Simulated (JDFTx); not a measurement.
# A series of single points on Sn

System: Sn (Fd-3m, 2 atoms in the cell).
Method: Kohn-Sham DFT of a periodic cell, PBE, PseudoDojo-SR-PBE-0.5-standard, no spin polarisation (JDFTx 1.7.0 (patched build)).

The 7 runs differ only in the geometry, by an even scaling of the cell at fixed fractional positions. The structure derives from an entry of the Crystallography Open Database.

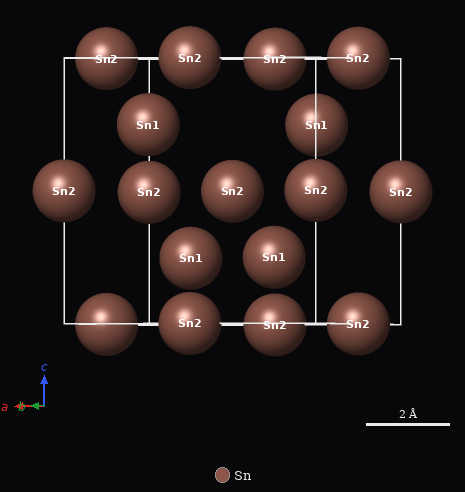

Figure 1. The structure of run 4 (spheres-only view of the cell 4 times as large as that of the calculation, set on its symmetry axes, seen at an oblique angle; atoms are numbered from 1 in the order of the input).

### Input of run 4
```
lattice \
    0.0000000000     6.1101323590     6.1101323590 \
    6.1101323590     0.0000000000     6.1101323590 \
    6.1101323590     6.1101323590     0.0000000000
coords-type Lattice
ion Sn     0.7500000000     0.7500000000     0.7500000000 1
ion Sn     0.5000000000     0.5000000000     0.5000000000 1

ion-species pseudo/Sn.upf
elec-cutoff 36
elec-ex-corr gga-PBE
kpoint-folding 7 7 7
elec-smearing Fermi 0.0018374661
elec-n-bands 21
electronic-SCF nIterations 100 energyDiffThreshold 1e-08
electronic-minimize nIterations 30 energyDiffThreshold 1e-7
forces-output-coords Cartesian

dump-name run.$VAR
dump End Ecomponents EigStats BandEigs Kpoints Forces Stress
```

Command:
```bash
jdftx -c 1 -i Sn.in -o Sn.out
```

Run 3 differs from it as follows:
```diff
-    0.0000000000     6.1101323590     6.1101323590 \
-    6.1101323590     0.0000000000     6.1101323590 \
-    6.1101323590     6.1101323590     0.0000000000
+    0.0000000000     6.0691235237     6.0691235237 \
+    6.0691235237     0.0000000000     6.0691235237 \
+    6.0691235237     6.0691235237     0.0000000000
```

### Results, with one run withheld

```tsv
run	volume per atom (Å³)	free energy per atom, from the lowest run given (meV)	pressure (GPa)
1	31.775	103.28	7.72
2	32.451	73.66	6.31
3	33.127	?	?
4	33.803	30.90	3.88
5	34.479	16.66	2.85
6	35.155	6.50	1.94
7	35.831	0.00	1.13
```

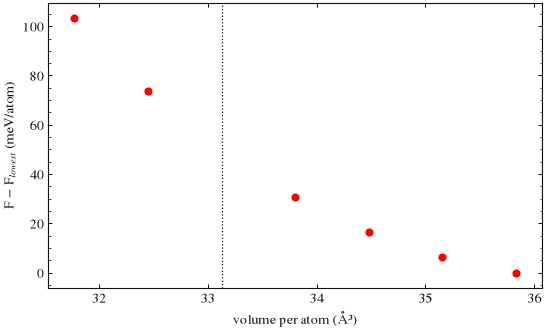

Figure 2. Free energy per atom of the runs given; the dotted line marks run 3.

Fit the runs given and predict run 3.

A cubic polynomial in V^(−2/3) (the Birch–Murnaghan form), fitted to the 6 runs given, misses them by at most 0.01 meV per atom. With x = V^(−2/3) − 0.09554 Å⁻², it reads F = 29.473 + 12624 x + 1.2324e+06 x² + 5.8488e+06 x³ (meV per atom). At run 3 it gives 49.73 meV per atom, and the run itself gives 49.72. The slope of the fit gives a pressure −dF/dV of 5.04 GPa there, and the run prints 5.03 GPa. The fit has no minimum inside this range.

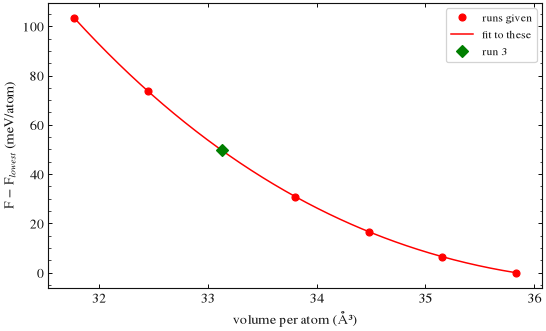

Figure 3. The fit and the withheld run.

### Some lines of the output (run 3)
```
[...]
unit cell volume = 447.103
     Etot =     -135.4414699002009002
        F =     -135.4415309767912845
	HOMO-LUMO gap: +0.013528
	Optical gap  : +0.018521 at state 0 ( [ +0.000000 +0.000000 +0.000000 ] spin 0 )
```

Run times: 7 timed runs behind this (PBE equation of state; inputs of 2 atoms) took 61 to 62 s of wall time each (median 62 s), on one thread of Arm Neoverse V2. The hosts were shared with other jobs.
